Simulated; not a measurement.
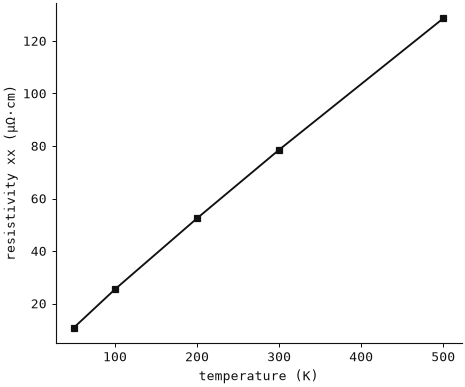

Plotted: resistivity xx against temperature.

Calculation: plane-wave density functional theory, PAW datasets, Methfessel-Paxton smearing 0.2 eV: resistivity and Hall coefficient from the Boltzmann equation with scattering by harmonic phonons alone, displaced supercell. Level: PBE, no spin polarisation.

### For which of these solids was it computed?
A. La, Fm-3m (No. 225), 36.6 Å³/atom
B. YZn, Pm-3m (No. 221), 22.9 Å³/atom
C. Pt₂W, Immm (No. 71), 15.5 Å³/atom

A, La: resistivity xx from 11 μΩ·cm to 129 μΩ·cm. The others give: Pt₂W, resistivity xx from 0.6 μΩ·cm to 17.5 μΩ·cm; YZn, resistivity xx from 4.5 μΩ·cm to 91.6 μΩ·cm.

For La, limits of the calculation: no spin-orbit coupling, which matters for these elements; not converged in the fine mesh; small supercell, couplings not converged in it.

For Pt₂W, limits of the calculation: no spin-orbit coupling, which matters for these elements; not converged in the fine mesh; small supercell, couplings not converged in it.

For YZn, limits of the calculation: not converged in the fine mesh; small supercell, couplings not converged in it.

Cost: 3 timed runs behind this (PBE phonon) took 44 s to 19 min of wall time each, on 8 threads of various Arm Neoverse processors. Launch command of the longest: `dft run input.yaml --threads 8 --pin off --max-ram 15360MiB --backend cpu --events-out ev --progress --plain --runs-dir out`. The hosts were shared with other jobs. The program was a development build.
